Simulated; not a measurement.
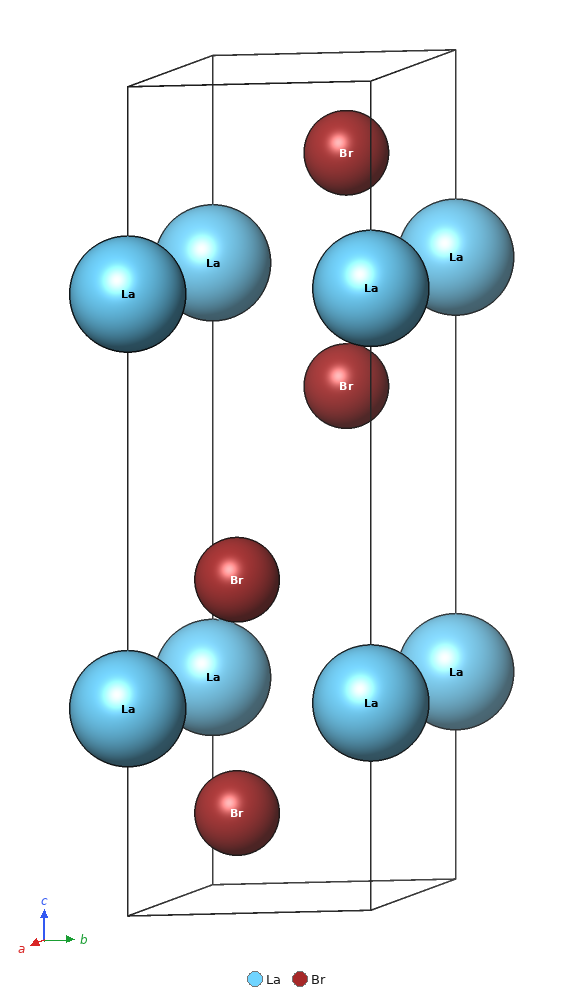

Drawn in the spheres-only manner and seen slightly off an axis. The lines enclose the conventional unit cell; boundary atoms appear with their images. Cell: a = 4.07 Å, b = 4.07 Å, c = 13.82 Å, α = 90.00°, β = 90.00°, γ = 120.00°.

This is a structure as deposited in the Crystallography Open Database, scaled to 98.2 % of the listed volume, not relaxed. It was run through an electronic-structure code as a DFT input.

Q: Characterise what is shown.

A: Its composition is LaBr$_{2}$. The atoms follow space group P6_3/mmc (No. 194); the Bravais lattice is primitive hexagonal. The prototype is 2H-NbSe₂ type. It has 6 atoms to the cell (2 La, 4 Br). La is coordinated by six Br in a trigonal prismatic arrangement at about 3.1 Å. Around each Br lie three La in a trigonal pyramidal arrangement at about 3.1 Å.

Computational set-up: DFT, PAW plane waves, r2SCAN, spin-orbit, 500 eV cutoff, k-points about 0.18 Å⁻¹ apart, Fermi-Dirac smearing of 0.1 eV, no moments seeded, so the run stays non-magnetic, spinor wavefunctions.

Q: Is the electronic structure metallic or gapped?

A: No gap: in this calculation bands cross the Fermi level.

Q: Give the Bader charge of each element.

A: La +1.45 e; Br -0.73 e.

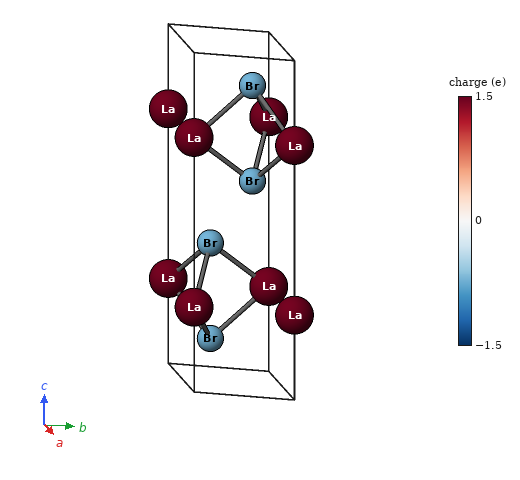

The atoms coloured by those charges. The run's cell of 6 atoms is drawn, so axes and origin can differ from the first picture.

Q: Has the structure come to rest?

A: No. The largest force is 0.13 eV/Å, on Br. The pressure is 0.7 GPa, so the cell would expand.

The run behind this (6 atoms in its input) needed 5.6 min (wall time) on 2 threads (processor not recorded). The program was a development build.
